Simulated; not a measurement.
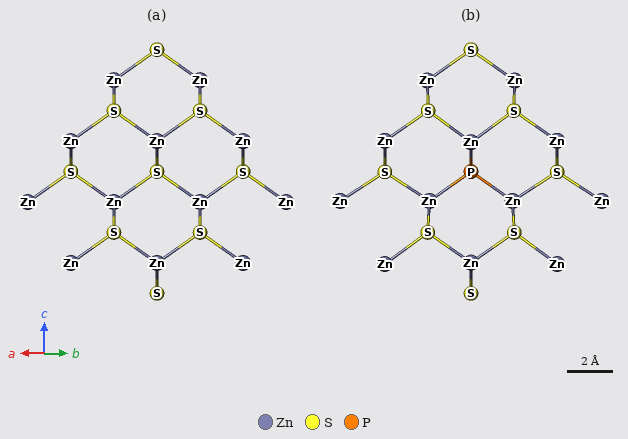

Left: perfect ZnS. Right: the same region with one point defect, after relaxing the atoms in a supercell of 16 sites. The picture is a ball-and-stick view of the atoms within 6.0 Å of one point, in a slice 4.2 Å thick across the line of sight, seen along [110].

Method: DFT PBE, scalar-relativistic, plane waves, PAW. Settings: plane-wave cutoff 420 eV; k-point mesh 4 × 4 × 4; occupations gaussian; smearing width 0.01 eV; no spin polarisation. The cell is small and the k-mesh coarse, so the numbers are rough. A uniform background neutralises the charged cell. The axes drawn are those of the host's conventional cell.

Which defect is it?

A sulfur atom is replaced by phosphorus.

The charge state of the cell is −1.

How does the lattice respond?

In the host the S atom has 4 Zn at 2.36 Å; the P atom ends with 4 Zn at 2.27 Å. Of the host's atoms, a zinc atom moves furthest from its site, by 0.08 Å.

Wall-clock times with 16 atoms in the input, where recorded: PBE single point, 9.1 s; PBE relaxation, 37 s. They ran on 4 threads of Arm Neoverse V1. Each time covers all that its run computed. The machines were shared with other jobs. The program was a development build.
